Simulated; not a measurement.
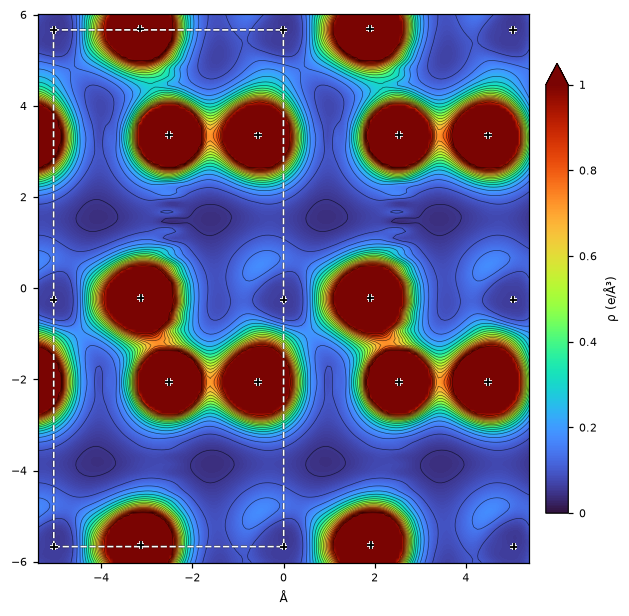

The valence charge density (pseudo) on a plane through atoms (crosses mark nuclei in the plane).

Method: DFT PBEsol, scalar-relativistic, plane waves, PAW.

Candidates:
A. CuI, a = 4.32 Å, b = 4.32 Å, c = 10.06 Å, α = 90.00°, β = 90.00°, γ = 120.00°. Space group R3m; changed on purpose from its base cell (band edges of the strained film's bulk); computed without spin polarisation.
B. CoO, a = 3.04 Å, b = 3.04 Å, c = 5.27 Å, α = 90.00°, β = 90.00°, γ = 120.00°. Space group P6₃mc; a cell that goes back to a database of computed crystals (as listed there, or changed since), not necessarily the ambient phase; spin-polarised.
C. Al$_{3}$GaN$_{4}$, a = 5.04 Å, b = 3.13 Å, c = 11.34 Å, α = 90.00°, β = 90.03°, γ = 90.00°. Space group Pm; a cell that goes back to a database of computed crystals (as listed there, or changed since), not necessarily the ambient phase; not relaxed (largest force 1.4 eV/Å); computed pressure about −4 GPa in this cell.

Which candidate gave the map?

Candidate C: Al$_{3}$GaN$_{4}$ on the (010) plane of the conventional cell, which holds Al, Ga and N. Al–N (1.91 Å): the density is about 0.68 e/Å³ at the midpoint. Ga–N (1.96 Å): ρ at the midpoint is about 0.75 e/Å³.

Wall times: PBEsol single point (2 runs, 2 to 16 atoms), 8 to 9 s each on 2 threads of Intel Xeon 6975P-C (Granite Rapids); PBEsol cell relaxation (4 atoms), 4.4 min on 2 threads of Intel Xeon Platinum 8488C (Sapphire Rapids). Each time covers all that its run computed. The hosts were shared with other jobs. The program was a development build.
